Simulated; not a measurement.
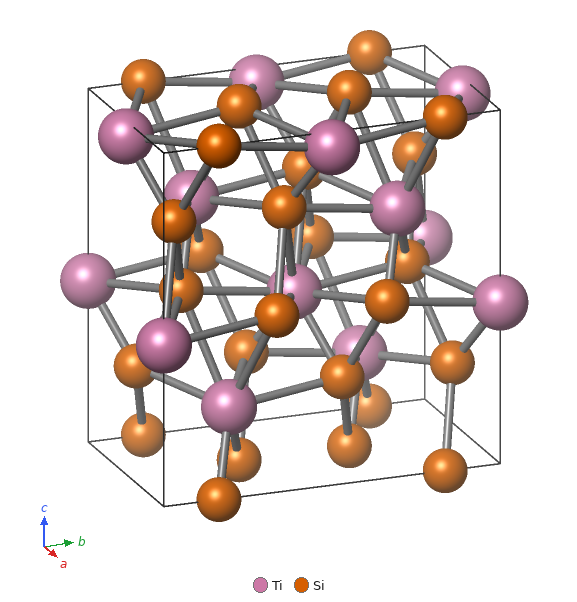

Crystal structure, ball-and-stick style, seen from a general direction. Thin lines show the conventional unit cell, with boundary atoms drawn in all their periodic places.

- The stoichiometry is TiSi₂.
- The lattice is face-centred orthorhombic and the space group Fdd2 (No. 43).
- Counting shared atoms by their share gives 8 Ti, 16 Si, or 24 atoms.
- With all contacts inside bonding distance counted, the coordination numbers are Ti 10 and Si 7. Some metal-metal contacts may not be counted.

Source of the structure: a structure as deposited in the Crystallography Open Database. The cell was then strained or its atoms displaced on purpose. It went into a calculation with the program.

At this level of theory the run's own cell isn't at rest (compressed, at 10 GPa and forces up to 6.1 eV/Å), so its distances can differ from those at equilibrium, the more so the softer the solid.

The PBEsol single point behind this (6 atoms in its input) took 82 s of wall time on one thread of Arm Neoverse V2, with a peak memory of 0.92 GiB. The host was shared, and the program was a development build.
